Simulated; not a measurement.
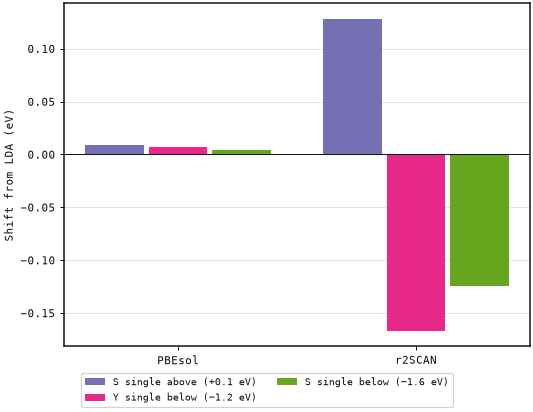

Levels near the Fermi level of YNiC₂, space group Amm2, 4 atoms in the primitive cell (a = 3.61 Å, b = 3.74 Å, c = 3.74 Å, α = 73.72°, β = 90.00°, γ = 90.00°), a metal, by three methods on one cell, as shifts from LDA. Each level is counted from the Fermi level of its run and named by k point, degeneracy (spin aside) and side; the legend gives its LDA energy. In reduced coordinates of the cell that was run, S is (0, 0, −0.5) and Y is (0, −0.5, −0.5). The cell is at −8 GPa in LDA.

> Which method departs most from LDA, and how?

r2SCAN: it moves S single above by +0.13 eV, Y single below by −0.17 eV and S single below by −0.12 eV. At these levels the other method stays within 0.01 eV of LDA.

| method | S single above (eV) | Y single below (eV) | S single below (eV) |
| --- | --- | --- | --- |
| LDA | 0.14 | −1.18 | −1.57 |
| PBEsol | 0.14 | −1.17 | −1.57 |
| r2SCAN | 0.26 | −1.35 | −1.70 |

Settings. LDA: all-electron LAPW, 7×8×8 k mesh, Fermi-Dirac smearing of 0.05 eV. PBEsol: all-electron LAPW, 7×8×8 k mesh, Fermi-Dirac smearing of 0.05 eV. r2SCAN: all-electron LAPW, 7×8×8 k mesh, Fermi-Dirac smearing of 0.05 eV. No run carries moments or holds spin-orbit coupling.

The cell is a database's computed one. The Fermi levels are those of this mesh and smearing.

Wall times with 4 atoms in the input: PBEsol band structure, 2 min; LDA band structure, 2 min; r2SCAN band structure, 2.8 min. They ran on 4 threads of Arm Neoverse V1. Launch command: `dft run input.yaml --threads 4 --pin off --max-ram 12288MiB --backend cpu --events-out ev --progress --plain --runs-dir out`. The times give a sense of scale, and aren't a controlled comparison. The hosts were shared with other jobs. The program was a development build.
